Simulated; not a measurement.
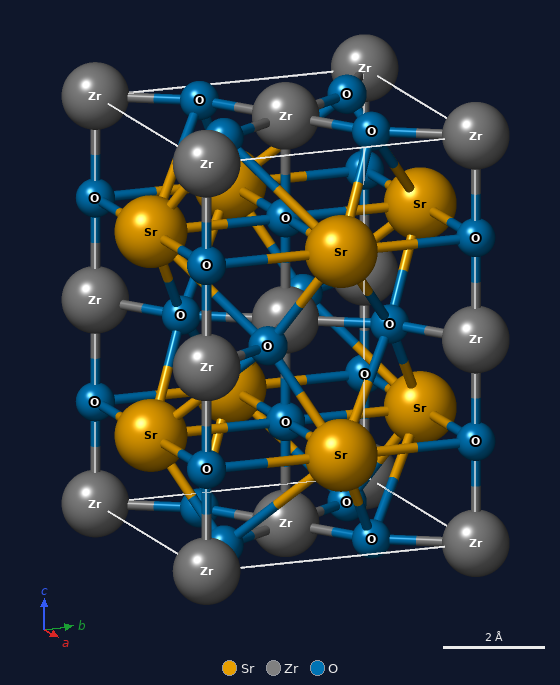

This ball-and-stick model is shown slightly off an axis. The frame is the conventional unit cell; atoms at its boundary are shown with their periodic copies. Cell: a = 5.81 Å, b = 5.81 Å, c = 8.40 Å, α = 90.00°, β = 90.00°, γ = 90.00°.

The starting point was a structure listed in the Materials Project. Earlier steps of the study, as a rule a relaxation of our own, may have changed the cell and positions, so they can lie some per cent off the listed ones. A calculation with the program used it as input.

**Describe the crystal.**

The formula is SrZrO$_{3}$. The atoms follow space group I4/mcm (No. 140); the Bravais lattice is body-centred tetragonal. Counting shared atoms by their share gives 4 Sr, 4 Zr, 12 O, or 20 atoms. By contacts within bonding range, the coordination numbers are Sr 12, Zr 6 and O 6.

The numbers come from an electronic-structure code, DFT PBE, scalar-relativistic, plane waves, PAW, using a 420 eV plane-wave basis, k-points about 0.25 Å⁻¹ apart, Gaussian smearing of 0.02 eV, no spin polarisation.

**How large a gap does the method give, if there is one?**

An insulator at this level, with a gap of 3.66 eV, indirect.

**What does a Bader analysis give?**

Sr +1.59 e; Zr +2.55 e; O -1.38 e.

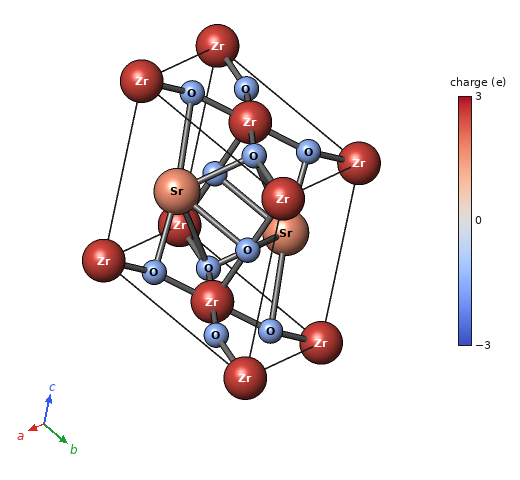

The atoms coloured by those charges. The run's cell of 10 atoms is drawn in a reduced setting, so axes and origin can differ from the first picture.

**Is the structure in equilibrium?**

Yes. All forces vanish to within 0.01 eV/Å. The pressure is 0.0 GPa, close to zero.

Time and hardware: a run of the PBE single point behind this (10 atoms in its input) needed 1.7 min (wall time) on one thread of Intel Xeon 6975P-C (Granite Rapids), with a peak memory of 0.86 GiB. Launch command: `dft run input.yaml --threads 1 --pin off --max-ram 2560MiB --backend cpu --events-out ev --progress --plain --runs-dir out`. The host was shared, so the time is rough. The program was a development build.
